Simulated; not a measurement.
# Run report: WSe₂, band-structure calculation

- system: WSe₂ (slab, 3 atoms in the cell)
- method: DFT r2SCAN, scalar-relativistic, plane waves, PAW, no spin polarisation

The structure derives from an entry of the Crystallography Open Database. Figures and captions count atoms from 1; the log counts them from 0 in places.

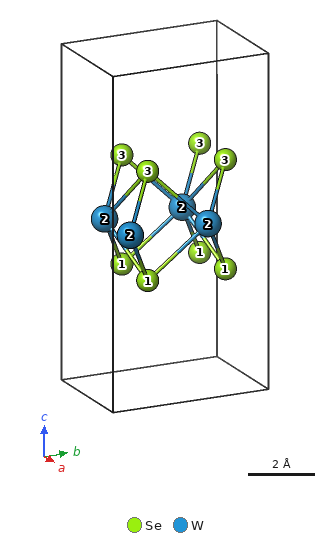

Figure 1. The structure (ball-and-stick view of the 2 × 2 repeat of the cell, with the vacuum cut short, seen slightly off an axis; atoms are numbered from 1 in the order of the input). An atom can appear more than once, as a periodic image.

**Input**
```yaml
crystal:
  lattice:
    - [3.2855208648, 0.0, 0.0]
    - [-1.6427604324, 2.8453445336, 0.0]
    - [0.0, 0.0, 32.7374894635]
  atoms:
    - { symbol: Se, position: [0.3333333333, 0.6666666667, 0.4485393955] }
    - { symbol: W, position: [0.6666666667, 0.3333333333, 0.5] }
    - { symbol: Se, position: [0.3333333333, 0.6666666667, 0.5514606045] }
  periodic: [true, true, false]
basis:
  ecutwfc: 500
kpoints:
  mp_grid: { grid: [12, 12, 1] }
  band_path:
    path:
      - [0, 0, 0]
      - [0.5, 0, 0]
      - [0.3333333333333, 0.3333333333333, 0]
      - [0, 0, 0]
    npoints: 8
hamiltonian:
  xc: r2scan
scf:
  occupations: { method: gaussian, width: 0.02 }
output:
  forces: true
  stress: true
  eigenvalues: true
  populations: true
  write_density: true
  write_potential: true
  elf: true
  volumetric_format: npy
```

Run on 2 threads of Intel Xeon (Granite Rapids), 32 GiB of memory available, shared host.

Run as:
```bash
dft run input.yaml --threads 2 --pin off --max-ram 5120MiB --backend cpu --events-out ev --progress --plain --runs-dir out
```

**What the program printed**
```
Engine: dft, x86_64-unknown-linux-gnu
Pseudopotentials: kind: paw
Pseudopotential: Se, paw, valence charge 16, recommended cutoff 500 eV (meta_gga), Se.paw
Pseudopotential: W, paw, valence charge 14, recommended cutoff 500 eV (meta_gga), W.paw
Functional definition: r2SCAN
  parameter k0 = 0.174
  parameter k1 = 0.065
  parameter a1 = 4.9479
  exchange = r2scan_x(k0 = k0, k1 = k1, a1 = a1)
  correlation = r2scan_c
Crystal: 3 atoms, lattice volume = 306.044 Å³
Basis set: ecut = 500 eV, 7625 PW (Γ), exchange–correlation on 96×96×960 points (64 copies of the dense FFT grid, shifted against one another)
Bands: 28, of which v1, the nominal top of the filled ones, is band 23 counted from 1 (22 counted from 0)
Symmetry: 12 space group operations
Space group: P-6m2 (ITA 187), of the structure as read, at distance tolerance 6.7e-5 Å
k-points: 19 of 144 (time reversal used)
Non-local potential: Se, projectors of the file, l = 0: 2, l = 1: 2, l = 2: 3, l = 3: 1
Non-local potential: W, projectors of the file, l = 0: 3, l = 1: 2, l = 2: 2, l = 3: 1
PAW form: soft (Blöchl's): semilocal exchange-correlation on the pseudo side does not see the compensation charge
PAW frozen core: Se, regenerated for the run's functional (the file was generated under x = pbe(κ = 0.804, μ = 0.2195149727645171), c = pbe(β = 0.06672455060314922))
PAW frozen core: W, regenerated for the run's functional (the file was generated under x = pbe(κ = 0.804, μ = 0.2195149727645171), c = pbe(β = 0.06672455060314922))
PAW one-centre angular grid: Se, 590 points (default); XC on 160 Gauss nodes
PAW one-centre angular grid: W, 590 points (default); XC on 160 Gauss nodes
Initial density: superposition of atomic densities (neutral atoms: chi_scale 0, normalization atom), corrected by the library's trained network
Initial wavefunctions: pseudopotential atomic-orbital guess
Functional: x = r2scan, c = r2scan; τ floored in thin density (d = 2e-4 eV/Å³)
SCF iter   1: F=—  HF=-21355.267832 eV  |F-HF|=—  |Δ(HF+E_count)|=         —  Δρ=2.55e-3  dr2=1.23e-2  dr2_τ=4.38e-2  ethr=1.77e-3  ⟨swp⟩=15.0  Hψ=3692  notcnv=0
preconditioner: auto → Resta (q_TF=auto, 1.989 Å⁻¹)  ε∞=1.9  [insulator: Δε(μ)=1.752 eV  Ē_g=9.310 eV  σ=0.020 eV  W_gap=1.00  n_scr=20 (ndim 8)  ℏωp=9.0 eV  f_vac=0.782  D(μ)=0.00/eV (n_scr^D=0)  ε∞_Penn≈1.9  vacuum switching on, ρ_ref=6.3e-3 e/Å³]
SCF iter   2: F=—  HF=-21355.327861 eV  |F-HF|=—  |Δ(HF+E_count)|=   6.00e-2  Δρ=1.67e-3  dr2=5.32e-3  dr2_τ=8.19e-4  ethr=2.68e-5  ⟨swp⟩=4.5  Hψ=1672  notcnv=0  defer=19
SCF iter   3: F=—  HF=-21355.331629 eV  |F-HF|=—  |Δ(HF+E_count)|=   3.77e-3  Δρ=1.06e-3  dr2=5.10e-3  dr2_τ=2.97e-4  ethr=1.16e-5  ⟨swp⟩=3.0  Hψ=943  notcnv=0  defer=19
SCF iter   4: F=—  HF=-21355.332828 eV  |F-HF|=—  |Δ(HF+E_count)|=   1.20e-3  Δρ=3.16e-4  dr2=4.76e-4  dr2_τ=3.94e-5  ethr=1.11e-5  ⟨swp⟩=3.0  Hψ=927  notcnv=0  defer=19
SCF iter   5: F=—  HF=-21355.332939 eV  |F-HF|=—  |Δ(HF+E_count)|=   1.11e-4  Δρ=8.01e-5  dr2=8.47e-6  dr2_τ=5.81e-7  ethr=1.03e-6  ⟨swp⟩=3.3  Hψ=925  notcnv=0  defer=19
SCF iter   6: F=—  HF=-21355.333009 eV  |F-HF|=—  |Δ(HF+E_count)|=   6.95e-5  Δρ=1.45e-5  dr2=1.11e-6  dr2_τ=2.20e-8  ethr=1.84e-8  ⟨swp⟩=4.2  Hψ=1279  notcnv=0  defer=19
SCF iter   7: F=—  HF=-21355.333011 eV  |F-HF|=—  |Δ(HF+E_count)|=   2.00e-6  Δρ=5.26e-6  dr2=1.36e-7  dr2_τ=7.03e-9  ethr=2.42e-9  ⟨swp⟩=3.5  Hψ=958  notcnv=0  defer=19
SCF iter   8: F=-21355.333011 eV  HF=-21355.333011 eV  |F-HF|=4.44e-9  |Δ(HF+E_count)|=   2.41e-7  Δρ=8.82e-7  dr2=3.26e-9  dr2_τ=2.79e-10  ethr=2.17e-10  ⟨swp⟩=27.0  Hψ=5627  notcnv=0
SCF 1 converged in 8 iterations: F = -21355.333011 eV  dr2 = 3.26e-9
  greatest PAW one-centre occupation: 1.000 electrons in one spin orbital (limit 2), on the Se atom at site 0 (counted from 0), in its partial waves of l = 2
NSCF: frozen V_eff on 25 k-points
WARN: The output density's exchange-correlation potential varies sharply where the density is thin. Do not read a vacuum level from v_tot or v_xc, or from such a field of the output density. On a cell that repeats whose density bears no net charge and no dipole along the vacuum's axis use v_es (v_loc + v_h of the components); under efield.dipole_correction with no amplitude use v_es + v_field, which holds any external_charges[].barrier, or the levels of the report's work_function block, which leave it out; under a non-zero efield.amplitude the vacuum is tilted and has no level; on a cell that repeats and bears such a dipole with no correction it is tilted too, and efield.dipole_correction with no amplitude gives each side of its ramp a level where efield: is served; in a cell that repeats whose density bears a net charge (total_charge, or a fill off its count) it is curved and has none; of a slab under crystal.periodic whose density bears no net charge use v_es, which has a level on each side, short of where the two are joined; of another it falls or rises all the way out and has none; of a slab beside external_charges read slab_vacuum_level instead, which it has where they leave it neutral. The grid or the basis barely resolves most such structure, and the values can differ between equally converged runs; as a rule a tighter scf.convergence.dr2_threshold does not remove it. Where the density itself ripples (under the LDA too) a higher basis.ecutwfc lessens it. The files hold the spikes' plane waves up to the density's cutoff. Files: v_tot_of_output_density and the like, and their columns of v_z.tsv (output.write_potential); v_xc_of_output_density and the like, and their columns of v_comp_z.tsv (output.write_potential_components). Measured: with its Gaussian average of σ = 0.25 Å subtracted twice, the exchange-correlation potential is over 0.1 eV at 967 of the grid points where the equally averaged density (valence and model cores) is under 1e-3 e/Å³, and 0.230 eV at the most among them, at an averaged density of 1.0e-3 e/Å³. The input density's (outcome.potential() and, of a run that writes arrays, v_tot and v_xc) is over 0.1 eV, so measured, at 340 points of its own thin density, 0.234 eV at the most. See output.write_potential in the manual, Limitations
SCF converged after 8 iterations
Free energy (F): -21355.333011 eV
Harris-Foulkes:  -21355.333011 eV  (|F-HF|=4.44e-9)
Internal energy: -21355.333011 eV  (E = F + TS)
E sigma→0 (E₀):  -21355.333011 eV
Fermi energy:    -4.374246 eV
--- Per-component energies (eV) ---
  E_band       = -1698.195410
  E_kinetic    = 689.950990
  E_local      = -137863.387746  (includes V_loc(G=0)·N_el)
  E_nonlocal   = -1188.357181
  E_hartree    = 68416.220281
  E_xc         = -446.240768
  E_vxc        = -472.450017  (∫ρ·V_xc dr)
  E_paw        = -12443.715262  (= ΣΔE_a)
  E_vpaw       = 279.602878  (= ΣTr[D̂ρ^β])
  E_aug_tail   = -0.000479  (compensation charges beyond the density's cutoff)
  E_vtau       = 24.004255  (kinetic-family band-sum trace: ∫τ·v_τ [+ j·A + Jᵃ·Aᵃ] dr)
  E_ewald      = 61484.314642
  E_core_change = -4.117489  (= ΣΔE_core)
  E_smearing   = -0.000000  (= −TS)
  E_closure    = -0.000000  (closes the sum)
  Σ components = -21355.333011   (vs F -21355.333011, Δ=0.00e0)
--- Forces (eV/Å), atoms counted from 1 ---
  atom   1  Se    -0.00000000     0.00000000     0.24212850
  atom   2  W      0.00000000    -0.00000000     0.00000000
  atom   3  Se     0.00000000     0.00000000    -0.24212850
  max |Σ_I F_I| component: 5.55e-17 eV/Å
--- 2D stress c σ (N/m, compression-positive) ---
        0.909071       0.000000       0.000000
        0.000000       0.909071       0.000000
        0.000000       0.000000       0.000000
  P = ½ c Tr σ = 0.9091 N/m
--- Band table (eV; the first three rows and the last of 19) ---
  k-point 0: bands = ["-81.1811", "-53.6609", "-53.6609", "-53.6602", "-53.6602", "-53.6290", "-53.6290", "-53.6277", "-53.6277", "-53.6151", "-53.6129", "-44.8208", "-44.6824", "-44.6824", "-20.7041", "-19.3985", "-11.7601", "-7.6910", "-7.6910", "-7.6542", "-6.5212", "-6.5212", "-5.6829", "-2.1196", "-2.1196", "-1.9920", "-1.9920", "-0.3646"]
  k-point 1: bands = ["-81.1803", "-53.6608", "-53.6605", "-53.6602", "-53.6598", "-53.6290", "-53.6290", "-53.6279", "-53.6277", "-53.6150", "-53.6127", "-44.8172", "-44.6997", "-44.6864", "-20.5941", "-19.3424", "-11.6196", "-8.0122", "-7.8789", "-7.5865", "-6.7063", "-6.5133", "-5.7125", "-2.4130", "-2.3274", "-2.1306", "-1.9343", "-0.0883"]
  k-point 2: bands = ["-81.1781", "-53.6606", "-53.6604", "-53.6596", "-53.6589", "-53.6292", "-53.6292", "-53.6285", "-53.6278", "-53.6146", "-53.6122", "-44.8074", "-44.7464", "-44.6973", "-20.2785", "-19.1820", "-11.2295", "-8.7942", "-8.3998", "-7.2987", "-7.1400", "-6.7027", "-5.8844", "-3.0103", "-2.4799", "-2.4412", "-1.5213", "0.3572"]
  k-point 18: bands = ["-81.1678", "-53.6590", "-53.6574", "-53.6573", "-53.6571", "-53.6312", "-53.6302", "-53.6291", "-53.6289", "-53.6126", "-53.6100", "-44.8713", "-44.8441", "-44.7603", "-18.2796", "-18.1831", "-10.8675", "-10.7646", "-9.8170", "-9.1959", "-8.7629", "-7.8269", "-5.2687", "-3.4798", "-2.2831", "-1.5441", "0.0328", "0.9701"]
--- Löwdin populations: 3 sites ---
  site symbol       q [e]
     0     Se     16.1080
     1      W     13.5734
     2     Se     16.1080
  spilling = 0.004579 (of n_electrons = 46.000000)
```

**File populations.tsv**
```
# site	symbol	l	j	q
# orbitals = lowdin
# n_electrons = 46.000000
# spilling = 0.004579
0	Se	0_4S	-	1.824749
0	Se	1_4P	-	4.283454
0	Se	2_3D	-	9.999806
1	W	0_5S	-	1.980396
1	W	0_6S	-	0.595503
1	W	1_5P	-	5.996556
1	W	2_5D	-	5.000898
2	Se	0_4S	-	1.824749
2	Se	1_4P	-	4.283454
2	Se	2_3D	-	9.999806
```

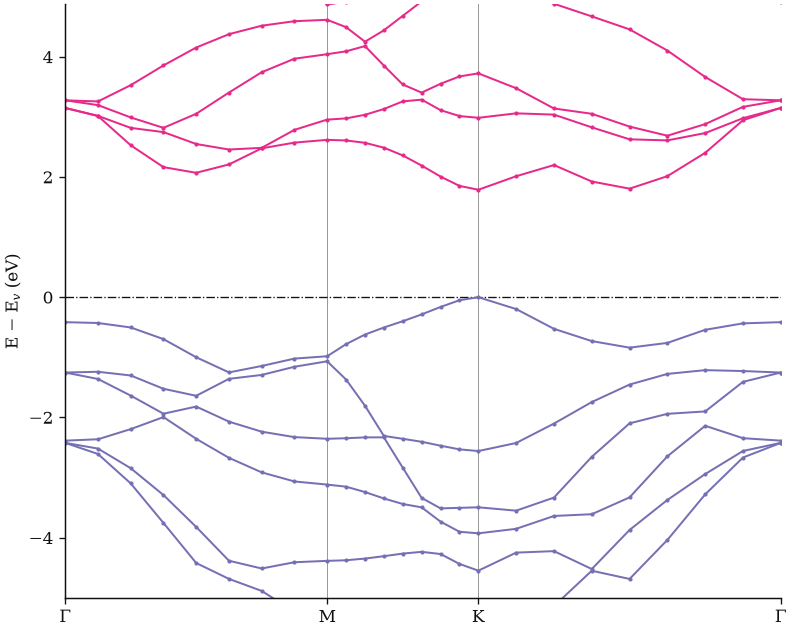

Figure 2. Band structure along Γ–M–K–Γ, with energies from the valence-band top. There is a gap of 1.79 eV on this path, direct, at K.

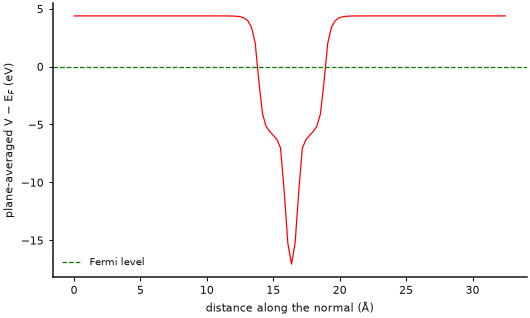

Figure 3. Plane average of the electrostatic potential energy of an electron across the cell, from the Fermi level. The vacuum level lies 4.37 eV above the Fermi level.

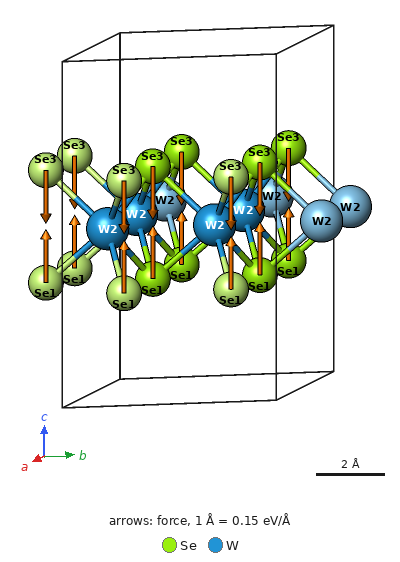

Figure 4. Forces on the atoms as orange arrows (ball-and-stick view of the 2 × 2 repeat of the cell, with the vacuum cut short, seen slightly off an axis; neighbours outside the cell are drawn fainter; atoms are numbered from 1 in the order of the input). The largest act on Se1, Se3 (0.24 eV/Å). The geometry is not a stationary point of this energy.

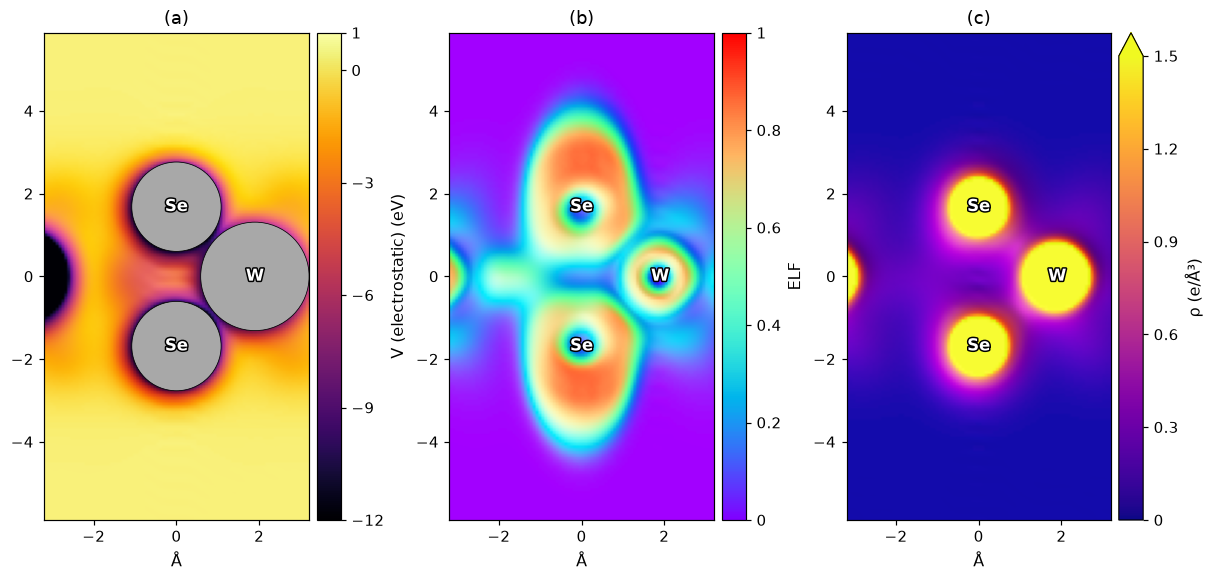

Figure 5. (a) electrostatic potential (local pseudopotential plus Hartree) felt by an electron; (b) ELF; (c) valence charge density (pseudo) on the (110) plane of the calculation cell, a cut from vacuum to vacuum. Grey discs, where drawn, cover atomic cores. The section cuts through Se and W sites. W–Se (2.54 Å): ρ is about 0.56 e/Å³ halfway; the ELF is about 0.55 at the midpoint. The density dies away to nearly zero in the vacuum. The strong features right at W lie inside the PAW spheres (semicore, d or f shells) and say nothing about bonding. The plotted fields are those of the smooth pseudo-waves, so they aren't physical inside the PAW spheres.

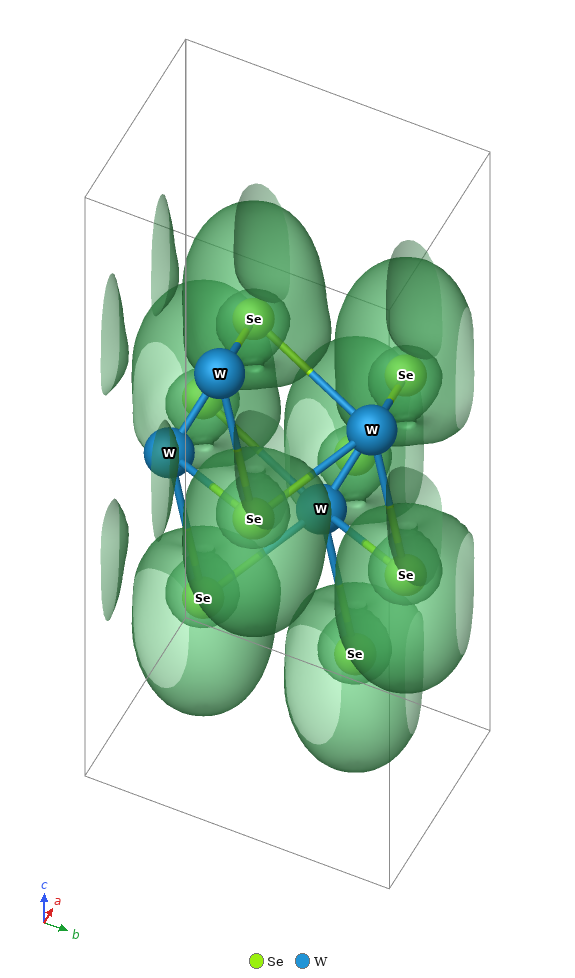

Figure 6. Isosurface of the electron localisation function at 0.65 (green), seen at an oblique angle. Only the valence region is drawn (cores and ρ < 0.01 e/Å³ removed). Sticks mark near contacts. Along the contacts the grid gives the following. W–Se (2.54 Å): the ELF is about 0.55 at the midpoint.

**Key numbers**

- outcome: converged
- electrons treated: 46
- free energy: −21355.3330 eV
- vacuum level above the Fermi level, top face: 4.37 eV
- vacuum level above the Fermi level, bottom face: 4.37 eV
- Fermi energy: −4.374 eV
- gap on the k-point mesh: 1.79 eV
- gap on the band path: 1.79 eV
- vacuum level above the Fermi level (upper face): 4.37 eV
- largest force (length of the vector): 0.242 eV/Å
- wall time: 15 s (CPU time 30 s)
- peak memory: 1.1 GiB

**Notes**

The program warns: the exchange-correlation potential is rough where the density is thin. Spin–orbit coupling is left out, which matters for W.
